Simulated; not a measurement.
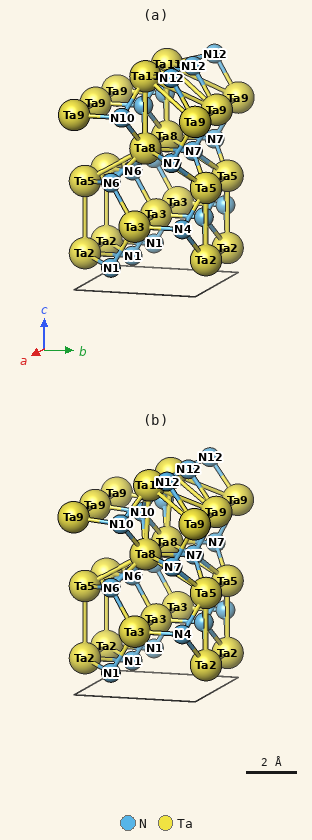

The structure of a slab of composition TaN (cut from the P-62m phase) before (top) and after (bottom) a constrained relaxation, at one scale.

A ball-and-stick model of the 2 × 1 repeat of the cell, outlined in the plane, without the vacuum, seen slightly off an axis.

Case: clean slab, lower half held. The slab is the (1 0 0) face of TaN. 6 atoms are held fixed.

These are results of DFT PBEsol, scalar-relativistic, plane waves, PAW, not measurements.

Input
```yaml
crystal:
  lattice:
    - [2.8959972706, 0.0, 0.0]
    - [0.0, 5.1789208721, 0.0]
    - [0.0, 0.0, 25.013674995]
  atoms:
    - { symbol: "N", position: [0.0, 0.3033145292, 0.3398141217] }
    - { symbol: Ta, position: [0.5, 0.0, 0.3505791652] }
    - { symbol: Ta, position: [0.0, 0.5, 0.4103474991] }
    - { symbol: "N", position: [0.0, 0.8933709415, 0.4103474991] }
    - { symbol: Ta, position: [0.5, 0.0, 0.470115833] }
    - { symbol: "N", position: [0.0, 0.3033145292, 0.4808808765] }
    - { symbol: "N", position: [0.0, 0.8033145292, 0.5191191235] }
    - { symbol: Ta, position: [0.5, 0.5, 0.529884167] }
    - { symbol: Ta, position: [0.0, 0.0, 0.5896525009] }
    - { symbol: "N", position: [0.0, 0.3933709415, 0.5896525009] }
    - { symbol: Ta, position: [0.5, 0.5, 0.6494208348] }
    - { symbol: "N", position: [0.0, 0.8033145292, 0.6601858783] }
basis:
  ecutwfc: 420
kpoints:
  mp_grid: { grid: [10, 6, 1] }
hamiltonian:
  xc: pbesol
scf:
  occupations: { method: gaussian, width: 0.1 }
output:
  forces: true
  eigenvalues: true
relax:
  adjacent_minimum: "off"
  f_tol: 0.03
  max_steps: 70
  constraints: [{ sites: [0, 1, 2, 3, 4, 5] }]
efield:
  axis: 3
  dipole_correction: true
  ramp_width: 0.04
```

Launched with:
```bash
dft run input.yaml --threads 2 --pin off --max-ram 5120MiB --backend cpu --events-out ev --progress --plain --runs-dir out
```

Describe what moved and what it gained.

Answer. The largest move is that of Ta11, 0.23 Å at 46° to the normal (−c side). Largest moves by element: Ta 0.23 Å, N 0.20 Å. The cell stays as it was. Among the contacts that change: Ta9–Ta11 3.322 → 3.061 Å, Ta11–N12 2.153 → 1.949 Å, Ta8–Ta11 2.990 → 2.864 Å, Ta5–Ta9 3.322 → 3.425 Å. Among the angles between lasting bonds that change: Ta11–N12–Ta11 84.5° → 96.0°, Ta8–N10–Ta11 150.3° → 143.1°, Ta9–N12–Ta11 104.9° → 99.0°. Over 6 geometry steps the energy falls by 0.704 eV per cell of the calculation. The largest force component left free by the constraints goes from 3.7 to 0.0084 eV/Å. The run took 3.6 min on 2 threads of Intel(R) Xeon(R) Platinum 8488C (Sapphire Rapids), on a shared host, peak memory 0.88 GiB.
